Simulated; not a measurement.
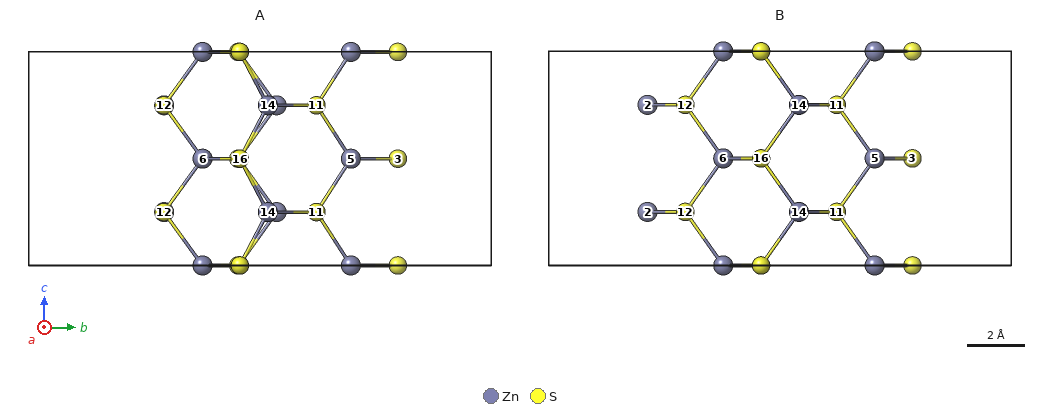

Two geometries of a wire of composition ZnS, drawn at one scale. One is the start of a relaxation, the other its converged end. A ball-and-stick model of the 2 repeat of the cell, with the vacuum cut short (origin shifted), seen along the a axis.

All numbers below come from DFT PBEsol, scalar-relativistic, plane waves, PAW. Set-up: plane-wave cutoff 420 eV; k-point mesh 1 × 1 × 9; occupations gaussian; smearing width 0.05 eV; collinear spin; cell relaxed at fixed a, b, alpha, beta, gamma; force threshold 0.02 eV/Å; at most 45 steps.

Which of the two is the end point?

Answer. Structure A is the relaxed one. Case: wire along [1 1 0], 16 atoms a period. Over 8 accepted moves (10 points after the start) the energy falls by 3.786 eV per cell of the calculation. The largest force component goes from 2.2 to 0.019 eV/Å. The line search rejected the trial step at point 7 of the run, counted from 0. At 1 point the geometry stayed and the basis and grid were re-selected for the new cell (energy shift of 0.3 meV per cell of the calculation at most each time). The largest move relative to the centre of the atoms is that of a Zn atom, 1.30 Å. Largest moves by element: Zn 1.30 Å, S 0.25 Å. Along the periodic axis the drawn cell goes c 7.574 → 7.553 Å (−0.3 %). Among the contacts that change: S–Zn 2.319 → 2.130 Å, S–Zn 2.319 → 2.487 Å, S–Zn 2.319 → 2.160 Å, S–Zn 2.319 → 2.224 Å. Among the angles between lasting bonds that change: S–Zn–S 109.5° → 179.4°, Zn–S–Zn 109.5° → 79.5°, Zn–S–Zn 109.5° → 90.1°. The program noted that the starting moments weren't kept. The run may lie on a higher electronic state than the lowest, so the end point isn't shown to be the ground-state structure. Cost: 11 min on 4 threads of Intel(R) Xeon(R) Platinum 8259CL CPU @ 2.50GHz (Skylake/Cascade Lake) (shared host), peak memory 2.9 GiB.
